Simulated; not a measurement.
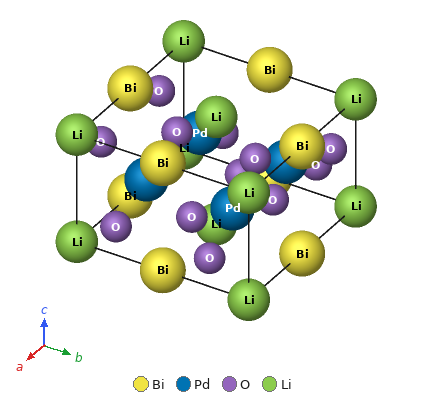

The crystal in a spheres-only representation, seen from a general direction. Lines trace the edges of the conventional unit cell. Cell: a = 6.996 Å, b = 6.996 Å, c = 4.409 Å, α = 90.00°, β = 90.00°, γ = 90.00°.

- The structure is one of LiBiPd₂O₄.
- It is primitive tetragonal, space group P4/nmm (No. 129).
- It has 16 atoms to the cell (2 Li, 2 Bi, 4 Pd, 8 O).
- Each Bi is bonded to four O at about 2.2 Å. Pd is linked to four O in a distorted square planar arrangement at about 2.0 Å. The neighbours of O are two Pd, one Bi and one Li in a distorted tetrahedral arrangement (about 2.0 Å to Pd, 2.2 Å to Bi, 2.0 Å to Li). The Li atoms are each bonded to four O in a tetrahedral arrangement at about 2.0 Å.

Provenance: a structure as deposited in the Crystallography Open Database, scaled to 103.7 % of the listed volume; not relaxed. The program was used for an electronic-structure calculation on it.

At this level of theory the cell isn't at rest (force components up to 0.8 eV/Å), so its distances can differ from those at equilibrium, the more so the softer the solid.

Timing: the run behind this (16 atoms in its input) took 4.7 min (wall time) on one thread (processor not recorded). The program was a development build.
